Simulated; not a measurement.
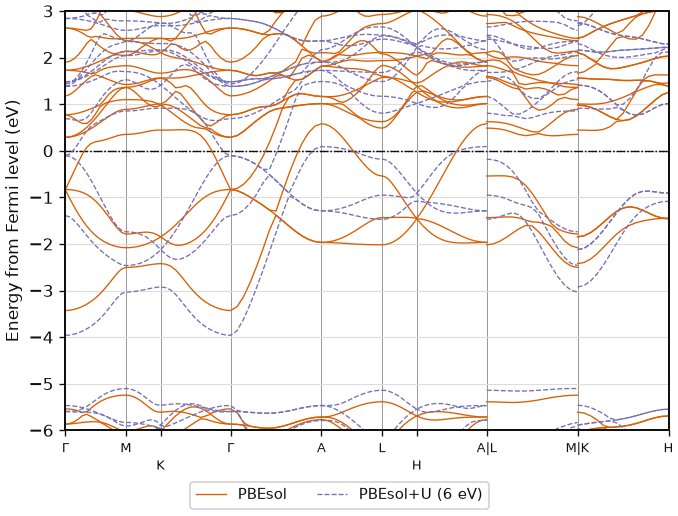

Band structures of TiO, space group P-62m, 6 atoms in the cell (a = 4.989 Å, c = 2.873 Å (hexagonal axes)), by two methods on the same cell. Each is counted from its own Fermi level.

> How do the methods compare?

Both give a metal. Levels within 1 eV of the Fermi level in either run differ by 0.48 eV on average and by 1.13 eV at most (between K and H). Filled levels 1 to 5 eV under it lie 0.10 eV higher on average in PBEsol+U (6 eV) than in PBEsol.

Settings. PBEsol: built-in PAW, no spin polarisation, no spin-orbit coupling, 6×6×9 k mesh, 420 eV cutoff, Fermi-Dirac smearing of 0.05 eV. PBEsol+U (6 eV): Ti d U = 6 eV, built-in PAW, no spin polarisation, no spin-orbit coupling, 6×6×9 k mesh, 420 eV cutoff, Fermi-Dirac smearing of 0.05 eV.

Bands are joined in order of energy. The cell is at −6 GPa in PBEsol and 6 GPa in PBEsol+U (6 eV). The PAW data sets were made with another functional. The k mesh is thin for a metal, so its Fermi level is uncertain. The cell comes from a database of computed structures, and whether it is the stable form of this composition wasn't checked. Semilocal functionals often make such compounds metallic where correlation or magnetic order opens a gap, which also shifts bond lengths. U without spin polarisation on a metal has little footing.

Wall time of the runs with 6 atoms in the input: PBEsol band structure, 19 s on one thread of Intel Xeon at 2.3 GHz; PBEsol+U band structure, 22 s on 2 threads of Arm Neoverse V1. The times give a sense of scale, and aren't a controlled comparison. The hosts were shared with other jobs. The program was a development build.
